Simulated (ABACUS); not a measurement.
## Energy of Li along an even scaling of the cell

System: Li (Fm-3m, 1 atom in the cell).
Method: Kohn-Sham DFT of a periodic cell, PBE, PseudoDojo NC SR 0.4.1 PBE standard, no spin polarisation (ABACUS 3.10.1).

The 7 runs differ only in the geometry, by an even scaling of the cell at fixed fractional positions. The structure derives from an entry of the Crystallography Open Database.

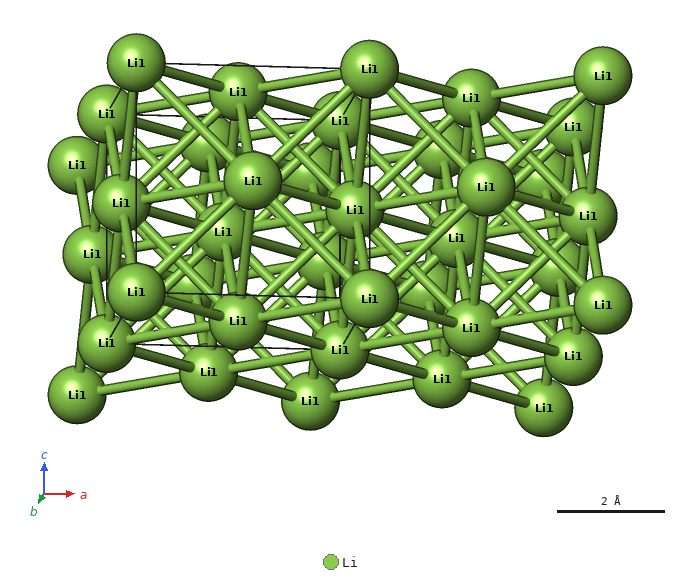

Figure 1. The structure of run 4 (ball-and-stick view of the cell 4 times as large as that of the calculation, set on its symmetry axes, repeated 2 × 2 × 1, seen at an oblique angle; atoms are numbered from 1 in the order of the input).

**Input file of run 4**
```
INPUT_PARAMETERS
suffix              Li
calculation         scf
basis_type          pw
pseudo_dir          ./
symmetry            1
dft_functional      pbe
ecutwfc             74
pseudo_rcut         10
nspin               1
nbands              6
ks_solver           dav
smearing_method     fd
smearing_sigma      0.00367493
scf_thr             1e-08
scf_nmax            100
mixing_type         broyden
mixing_beta         0.7
cal_force           1
cal_stress          1
kpar                4
```

**File STRU of run 4**
```
ATOMIC_SPECIES
Li 6.9400 Li.upf

LATTICE_CONSTANT
1.8897261246

LATTICE_VECTORS
0.0000000000 2.2020000000 2.2020000000
2.2020000000 0.0000000000 2.2020000000
2.2020000000 2.2020000000 0.0000000000

ATOMIC_POSITIONS
Direct

Li
0.0
1
0.0000000000 0.0000000000 0.0000000000 1 1 1
```

**File KPT of run 4**
```
K_POINTS
0
Gamma
10 10 10 0 0 0
```

Command:
```bash
OMP_NUM_THREADS=1 mpirun -np 4 abacus > log
```

Run 5 differs from it as follows:
```diff
-0.0000000000 2.2020000000 2.2020000000
-2.2020000000 0.0000000000 2.2020000000
-2.2020000000 2.2020000000 0.0000000000
+0.0000000000 2.2165832065 2.2165832065
+2.2165832065 0.0000000000 2.2165832065
+2.2165832065 2.2165832065 0.0000000000
```

**Results, with one run withheld**

| run | volume per atom (Å³) | free energy per atom, from the lowest run given (meV) | pressure (GPa) |
| --- | --- | --- | --- |
| 1 | 20.073 | 0.00 | 0.10 |
| 2 | 20.500 | 0.05 | −0.19 |
| 3 | 20.927 | 0.83 | −0.45 |
| 4 | 21.354 | 2.28 | −0.69 |
| 5 | 21.781 | ? | ? |
| 6 | 22.208 | 6.98 | −1.11 |
| 7 | 22.635 | 10.12 | −1.30 |

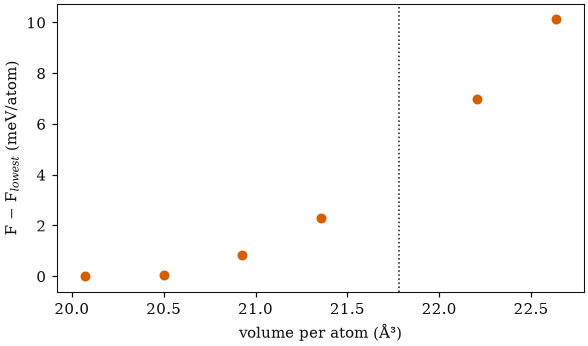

Figure 2. Free energy per atom of the runs given; the dotted line marks run 5.

What should run 5 give?

A cubic polynomial in V^(−2/3) (the Birch–Murnaghan form), fitted to the 6 runs given, misses them by under 0.01 meV per atom. With x = V^(−2/3) − 0.13034 Å⁻², it reads F = 1.8744 − 927.49 x + 1.1175e+05 x² − 3.1016e+05 x³ (meV per atom). At run 5 it gives 4.35 meV per atom, and the run itself gives 4.35. The slope of the fit gives a pressure −dF/dV of −0.88 GPa there, and the run prints −0.91 GPa. The fit has its minimum at 20.258 Å³ per atom, where V d²F/dV² gives 13.7 GPa: the bulk modulus at this level, since symmetry fixes the shape and the positions.

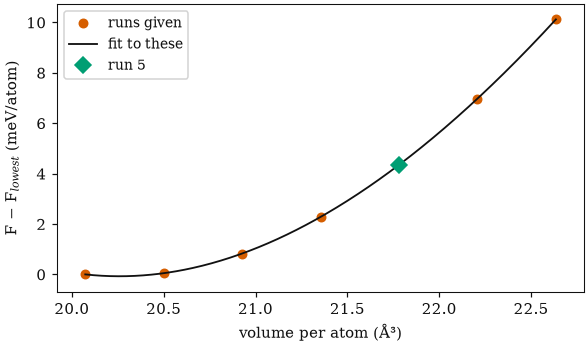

Figure 3. The fit and the withheld run.

**Some lines of the output (run 5)**
```
[...]
                          Volume (Bohr^3) = 146.987
                             Volume (A^3) = 21.7812
 E_Fermi        0.0507427282         0.6903902349
 E_Fermi        0.0496397784         0.6753838339
 E_Fermi        0.0490519386         0.6673858626
 E_KS(sigma->0) -14.4081536869       -196.0329878013
 E_Fermi        0.0490041934         0.6667362562
 final etot is -196.03527275 eV
 EFERMI = 0.66673625621 eV
 TOTAL-PRESSURE: -9.113073 KBAR
 !FINAL_ETOT_IS -196.0352727479876194 eV
```

Timing: 7 timed runs behind this (PBE equation of state) took 1.4 to 4.7 s of wall time each (median 3.1 s), on 4 MPI ranks of Intel Xeon Platinum 8375C (Ice Lake). The hosts were shared with other jobs.
